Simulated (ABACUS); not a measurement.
## Geometry relaxation of Mo (part 1 of 2)

Mo (1 atom in the cell), computed with Kohn-Sham DFT of a periodic cell, TASK, SG15 ONCV 1.2 PBE (ABACUS 3.10.1).

The structure derives from a Materials Project entry. The run did not end well.

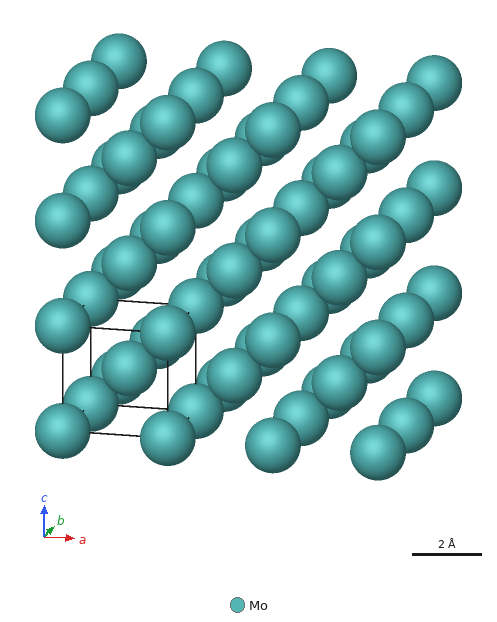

Fig. 1: The structure as given in the input (spheres-only view of the cell 2 times as large as that of the calculation, set on its symmetry axes, repeated 3 × 2 × 3, seen slightly off an axis).

### Input
```python
"""Relaxation by an ASE optimiser with ABACUS as a small file-based calculator."""
import re
import subprocess
import numpy as np
from ase.calculators.calculator import Calculator, all_changes
from ase.filters import FrechetCellFilter
from ase.io import read
from ase.optimize import FIRE
from ase.stress import full_3x3_to_voigt_6_stress
from ase.units import Bohr, GPa

atoms = read("POSCAR")
atoms = atoms[(-atoms.numbers).argsort(kind="stable")]  # ABACUS lists atoms element by element
pseudo = {'Mo': 'Mo_ONCV_PBE-1.2.upf'}
orbital = {}
magmoms = None
kmesh = [8, 8, 8]
params = {
    'suffix': 'Mo',
    'calculation': 'scf',
    'basis_type': 'pw',
    'pseudo_dir': './',
    'symmetry': 1,
    'dft_functional': 'MGGA_X_TASK+LDA_C_PW',
    'ecutwfc': 94,
    'pseudo_rcut': 10,
    'nspin': 1,
    'nbands': 11,
    'ks_solver': 'dav',
    'smearing_method': 'fd',
    'smearing_sigma': 0.00367493,
    'scf_thr': 1e-08,
    'scf_nmax': 100,
    'mixing_type': 'broyden',
    'mixing_beta': 0.7,
    'cal_force': 1,
    'cal_stress': 1,
    'mixing_tau': 1,
    'kpar': 4,
}


def write_input(atoms):
    symbols = atoms.get_chemical_symbols()
    elements = list(dict.fromkeys(symbols))
    lines = ["ATOMIC_SPECIES"] + [f"{e} {atoms.get_masses()[symbols.index(e)]:.4f} {pseudo[e]}" for e in elements]
    if orbital:
        lines += ["", "NUMERICAL_ORBITAL"] + [orbital[e] for e in elements]
    lines += ["", "LATTICE_CONSTANT", f"{1 / Bohr:.10f}", "", "LATTICE_VECTORS"]
    lines += [" ".join(f"{x:.10f}" for x in v) for v in atoms.cell]
    lines += ["", "ATOMIC_POSITIONS", "Direct"]
    for e in elements:
        lines += ["", e, "0.0", str(symbols.count(e))]
        for i, p in enumerate(atoms.get_scaled_positions(wrap=False)):
            if symbols[i] == e:
                mag = "" if magmoms is None else " mag " + " ".join(str(x) for x in (magmoms[i] if isinstance(magmoms[i], list) else [magmoms[i]]))
                lines.append(" ".join(f"{x:.10f}" for x in p) + " 1 1 1" + mag)
    open("STRU", "w").write("\n".join(lines) + "\n")
    open("KPT", "w").write("K_POINTS\n0\nGamma\n%d %d %d 0 0 0\n" % tuple(kmesh))
    open("INPUT", "w").write("INPUT_PARAMETERS\n" + "".join(f"{k:<20s}{v}\n" for k, v in params.items()))


class Abacus(Calculator):
    implemented_properties = ["energy", "free_energy", "forces", "stress"]

    def calculate(self, atoms=None, properties=("energy",), system_changes=all_changes):
        super().calculate(atoms, properties, system_changes)
        write_input(self.atoms)
        subprocess.run(['mpirun', '-np', '4', 'abacus'], check=True)
        log = open("OUT.Mo/running_scf.log").read()
        if "charge density convergence is achieved" not in log:
            raise RuntimeError("SCF not converged")
        rows = lambda title, n: np.array([l.split()[-3:] for l in log.split(title)[-1].split("\n")[2:2 + n]], float)
        energy = float(re.findall(r"FINAL_ETOT_IS (\S+)", log)[-1])
        stress = -rows("TOTAL-STRESS", 3) / 10 * GPa  # ABACUS prints kbar, compression positive
        self.results = dict(energy=energy, free_energy=energy, forces=rows("TOTAL-FORCE", len(self.atoms)), stress=full_3x3_to_voigt_6_stress(stress))


atoms.calc = Abacus()
opt = FIRE(FrechetCellFilter(atoms), logfile="opt.log", trajectory="relax.traj")
print("optimiser converged:", opt.run(fmax=0.03, steps=60))
```

### File POSCAR
```
Mo
1.0
   -1.5838089719      1.5838089719      1.5838089719
    1.5838089719     -1.5838089719      1.5838089719
    1.5838089719      1.5838089719     -1.5838089719
Mo
1
Direct
    0.0000000000      0.0000000000      0.0000000000
```

### File INPUT
```
INPUT_PARAMETERS
suffix              Mo
calculation         scf
basis_type          pw
pseudo_dir          ./
symmetry            1
dft_functional      MGGA_X_TASK+LDA_C_PW
ecutwfc             94
pseudo_rcut         10
nspin               1
nbands              11
ks_solver           dav
smearing_method     fd
smearing_sigma      0.00367493
scf_thr             1e-08
scf_nmax            100
mixing_type         broyden
mixing_beta         0.7
cal_force           1
cal_stress          1
mixing_tau          1
kpar                4
```

### File STRU
```
ATOMIC_SPECIES
Mo 95.9500 Mo_ONCV_PBE-1.2.upf

LATTICE_CONSTANT
1.8897261258

LATTICE_VECTORS
-4.4774924651 4.4774924651 4.4774924651
4.4774924651 -4.4774924651 4.4774924651
4.4774924651 4.4774924651 -4.4774924651

ATOMIC_POSITIONS
Direct

Mo
0.0
1
-0.0000000000 0.0000000000 0.0000000000 1 1 1
```

### File KPT
```
K_POINTS
0
Gamma
8 8 8 0 0 0
```

Run on 4 threads of AMD EPYC (Zen 5), 16 GiB of memory available, shared host.

Command:
```bash
OMP_NUM_THREADS=1 python run_abacus.py > log
```

### Output
```
ABACUS v3.10.1

               Atomic-orbital Based Ab-initio Computation at UStc

 ------------------------------------------------------------------------------------

 READING GENERAL INFORMATION
                           global_out_dir = OUT.Mo/
                           global_in_card = INPUT
                               pseudo_dir = ./
                              orbital_dir =
                                    DSIZE = 4
                                    GSIZE = 1

 READING UNITCELL INFORMATION
                                    ntype = 1
                  lattice constant (Bohr) = 1.88973
              lattice constant (Angstrom) = 1

 READING ATOM TYPE 1
                               atom label = Mo
                      L=0, number of zeta = 1
                      L=1, number of zeta = 1
                      L=2, number of zeta = 1
             number of atom for this type = 1

                        TOTAL ATOM NUMBER = 1
DIRECT COORDINATES
    atom                   x                   y                   z     mag                  vx                  vy                  vz
taud_Mo1            0.0000000000        0.0000000000        0.0000000000  0.0000        0.0000000000        0.0000000000        0.0000000000

                          Volume (Bohr^3) = 2423.04
                             Volume (A^3) = 359.058

 Lattice vectors: (Cartesian coordinate: in unit of a_0)
             -4.47749            +4.47749            +4.47749
             +4.47749            -4.47749            +4.47749
             +4.47749            +4.47749            -4.47749
 Reciprocal vectors: (Cartesian coordinate: in unit of 2 pi/a_0)
                   +0            +0.11167            +0.11167
             +0.11167                  +0            +0.11167
             +0.11167            +0.11167                  +0
 The esolver type has been set to : ksdft_pw

                PAO radial cut off (Bohr) = 10

 Read in pseudopotential file is Mo_ONCV_PBE-1.2.upf
                     pseudopotential type = NC
          exchange-correlation functional = PBE
                 nonlocal core correction = 0
                        valence electrons = 14
                                     lmax = 2
                           number of zeta = 0
                     number of projectors = 6
                           L of projector = 0
                           L of projector = 0
                           L of projector = 1
                           L of projector = 1
                           L of projector = 2
                           L of projector = 2
 XC functional updated to : MGGA_X_TASK+LDA_C_PW
          exchange-correlation functional = MGGA_X_TASK+LDA_C_PW
     initial pseudo atomic orbital number = 0

 SETUP THE ELECTRONS NUMBER
            electron number of element Mo = 14
      total electron number of element Mo = 14
            AUTOSET number of electrons:  = 14
                           occupied bands = 7
                                   NBANDS = 11
                                   NLOCAL = 9

%%%%%%%%%%%%%%%%%%%%%%%%%%%%%%%%%%%%%%%%%%%%%%%%%%%%%%%%%%%%%%%%%%%%%%%%%%%%%%%%%%%%%%%%%%%%%%%%%%%%%%%%%%
 Warning: the number of valence electrons in pseudopotential > 6 for Mo: [Kr] 4d5 5s1
 Pseudopotentials with additional electrons can yield (more) accurate outcomes, but may be less efficient.
 If you're confident that your chosen pseudopotential is appropriate, you can safely ignore this warning.
%%%%%%%%%%%%%%%%%%%%%%%%%%%%%%%%%%%%%%%%%%%%%%%%%%%%%%%%%%%%%%%%%%%%%%%%%%%%%%%%%%%%%%%%%%%%%%%%%%%%%%%%%%

 SETUP THE PLANE WAVE BASIS
 energy cutoff for charge/potential (unit:Ry) = 376
            fft grid for charge/potential = [ 96, 96, 96 ]
                        fft grid division = [ 1, 1, 1 ]
        big fft grid for charge/potential = [ 96, 96, 96 ]
                                     nbxx = 884736
                                     nrxx = 884736

 SETUP PLANE WAVES FOR CHARGE/POTENTIAL
                    number of plane waves = 298573
                         number of sticks = 6065

 PARALLEL PW FOR CHARGE/POTENTIAL
     PROC   COLUMNS(POT)             PW
        1           6065         298573
 --------------- sum -------------------
        1           6065         298573
                            number of |g| = 1252
                                  max |g| = 33.9935
                                  min |g| = 0

----------- Double Check Mixing Parameters Begin ------------
mixing_type: broyden
mixing_beta: 0.7
mixing_gg0: 1
mixing_gg0_min: 0.1
mixing_ndim: 8
----------- Double Check Mixing Parameters End ------------

 LATTICE VECTORS: (CARTESIAN COORDINATE: IN UNIT OF A0)
             -4.47749            +4.47749            +4.47749
             +4.47749            -4.47749            +4.47749
             +4.47749            +4.47749            -4.47749
                       right hand lattice = 1
                                   NORM_A = 7.75524
                                   NORM_B = 7.75524
                                   NORM_C = 7.75524
                           ALPHA (DEGREE) = 109.471
                           BETA  (DEGREE) = 109.471
                           GAMMA (DEGREE) = 109.471

 The lattice vectors have been changed (STRU_SIMPLE.cif)

(for optimal symmetric configuration:)
                             BRAVAIS TYPE = 2
                     BRAVAIS LATTICE NAME = 02. Cubic I (body-centered)
                                    ibrav = 2
                                    IBRAV = 2
                                  BRAVAIS = BODY CENTERED CUBIC
                       LATTICE CONSTANT A = 8.95498
Original cell was already a primitive cell.
                        ROTATION MATRICES = 48
              PURE POINT GROUP OPERATIONS = 48
                   SPACE GROUP OPERATIONS = 48
                              POINT GROUP = O_h
               POINT GROUP IN SPACE GROUP = O_h

 SETUP K-POINTS
                                    nspin = 1
                   Input type of k points = Monkhorst-Pack(Gamma)
                                   nkstot = 512
                       right hand lattice = 1
(for reciprocal lattice: )
                             BRAVAIS TYPE = 3
                     BRAVAIS LATTICE NAME = 03. Cubic F (face-centered)
                                    ibrav = 3
                       right hand lattice = 1
(for k-lattice: )
                             BRAVAIS TYPE = 3
                     BRAVAIS LATTICE NAME = 03. Cubic F (face-centered)
                                    ibrav = 3
                       right hand lattice = 1
                        ROTATION MATRICES = 48
                               nkstot_ibz = 29
K-POINTS REDUCTION ACCORDING TO SYMMETRY
     IBZ    DIRECT_X    DIRECT_Y    DIRECT_Z  WEIGHT  ibz2bz
       1  0.00000000  0.00000000  0.00000000  0.0020       0
       2 -0.12500000  0.12500000  0.00000000  0.0234       1
       3 -0.25000000  0.25000000  0.00000000  0.0234       2
       4 -0.37500000  0.37500000  0.00000000  0.0234       3
       5  0.50000000  0.50000000  0.00000000  0.0117       4
       6 -0.25000000  0.12500000  0.12500000  0.0469       9
       7 -0.12500000  0.37500000 -0.25000000  0.0938      10
       8  0.50000000  0.37500000  0.12500000  0.0938      11
       9  0.50000000  0.25000000  0.25000000  0.0469      18
      10  0.37500000  0.37500000  0.25000000  0.0469      19
      11 -0.12500000  0.37500000 -0.12500000  0.0156      73
      12  0.50000000  0.25000000  0.12500000  0.0469      74
      13  0.37500000  0.37500000  0.12500000  0.0234      75
      14 -0.12500000  0.12500000  0.12500000  0.0117      79
      15  0.37500000  0.25000000  0.25000000  0.0469      82
      16 -0.25000000  0.12500000  0.25000000  0.0469      86
      17 -0.37500000  0.37500000  0.12500000  0.0469      93
      18 -0.37500000  0.25000000  0.25000000  0.0469      94
      19  0.50000000  0.50000000  0.12500000  0.0234     100
      20  0.50000000  0.37500000  0.25000000  0.0938     101
      21  0.37500000  0.37500000  0.37500000  0.0156     109
      22  0.25000000  0.25000000  0.25000000  0.0039     146
      23  0.25000000  0.25000000 -0.25000000  0.0117     150
      24 -0.37500000  0.37500000  0.25000000  0.0469     157
      25  0.50000000  0.50000000  0.25000000  0.0234     164
      26  0.50000000  0.37500000  0.37500000  0.0469     165
      27 -0.37500000  0.37500000  0.37500000  0.0117     221
      28  0.50000000  0.50000000  0.37500000  0.0234     228
      29  0.50000000  0.50000000  0.50000000  0.0020     292

                               nkstot now = 29
[... K-POINTS DIRECT COORDINATES: 29 rows ...]

           k-point number in this process = 8
       minimum distributed K point number = 7
[... stars of the k points ...]

[... K-POINTS CARTESIAN COORDINATES: 8 rows ...]

[... K-POINTS DIRECT COORDINATES: 8 rows ...]

 SETUP PLANE WAVES FOR WAVE FUNCTIONS
     energy cutoff for wavefunc (unit:Ry) = 94
              fft grid for wave functions = [ 96, 96, 96 ]
                    number of plane waves = 42891
                         number of sticks = 1657

 PARALLEL PW FOR WAVE FUNCTIONS
     PROC   COLUMNS(POT)             PW
        1           1657          42891
 --------------- sum -------------------
        1           1657          42891

 SETUP NONLOCAL PSEUDOPOTENTIALS IN PLANE WAVE BASIS
 Mo non-local projectors:
 projector 1 L=0
 projector 2 L=0
 projector 3 L=1
 projector 4 L=1
 projector 5 L=2
 projector 6 L=2
      TOTAL NUMBER OF NONLOCAL PROJECTORS = 18

 Init Non-Local PseudoPotential table :
 Init Non-Local-Pseudopotential done.

                                     npwx = 37344

 -------------------------------------------
 SELF-CONSISTENT
 -------------------------------------------

                                 init_chg = atomic

 PW ALGORITHM --------------- ION=   1  ELEC=   1--------------------------------

 Density error is 0.232476736299
                          Error Threshold = 0.01
----------------------------------------------------------
     Energy           Rydberg                 eV
```

Time and hardware: the TASK cell relaxation behind this was stopped at its time limit on 4 MPI ranks of AMD EPYC 9R45 (Zen 5).
